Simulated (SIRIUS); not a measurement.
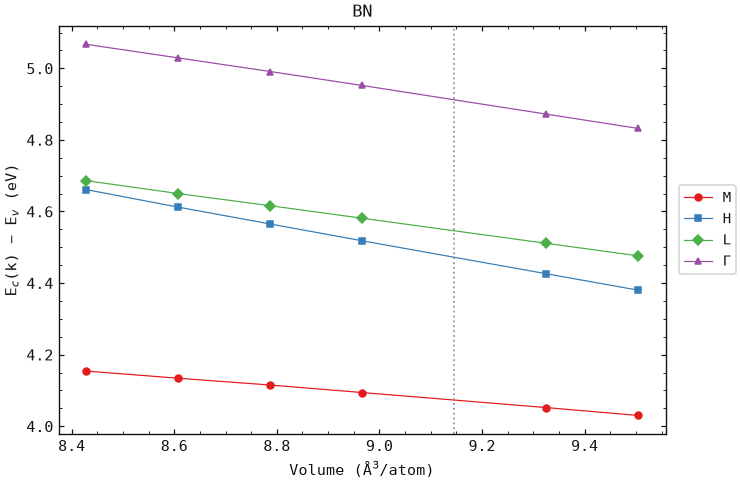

Lowest conduction level at each named k point, counted from the valence-band top at H. One run is left out (dotted line).

System: layered hexagonal BN, space group P6_3/mmc, 4 atoms in the cell. The cell is scaled at fixed shape and fractional positions. At 8.97 Å³/atom, a = 2.498 Å, c = 6.636 Å (hexagonal axes). SIRIUS 7.12.0; LDA, all-electron FP-LAPW, no spin polarisation, no spin-orbit coupling, 12×12×4 k mesh.

```
      volume  M (eV)  H (eV)  L (eV)  Γ (eV)
8.43 Å³/atom    4.15    4.66    4.69    5.07
8.61 Å³/atom    4.13    4.61    4.65    5.03
8.79 Å³/atom    4.12    4.56    4.62    4.99
8.97 Å³/atom    4.09    4.52    4.58    4.95
9.33 Å³/atom    4.05    4.43    4.51    4.87
9.50 Å³/atom    4.03    4.38    4.48    4.83
```

Question: Fill in the row for 9.15 Å³/atom.

Answer: Fits through the other points against the logarithm of the volume give 4.07 eV at M, 4.47 eV at H, 4.54 eV at L and 4.91 eV at Γ (straight lines). The run itself gives 4.07, 4.47, 4.54 and 4.91 eV, within 0.01 eV of the estimates.

LDA, GGA and most meta-GGA functionals understate gaps.

Run times: 7 timed runs behind this (LDA equation of state; inputs of 4 atoms) took 6.2 to 7.8 min of wall time each (median 6.7 min), on 2 threads of Intel Xeon at 2.5 GHz (Skylake/Cascade Lake). The hosts were shared with other jobs.
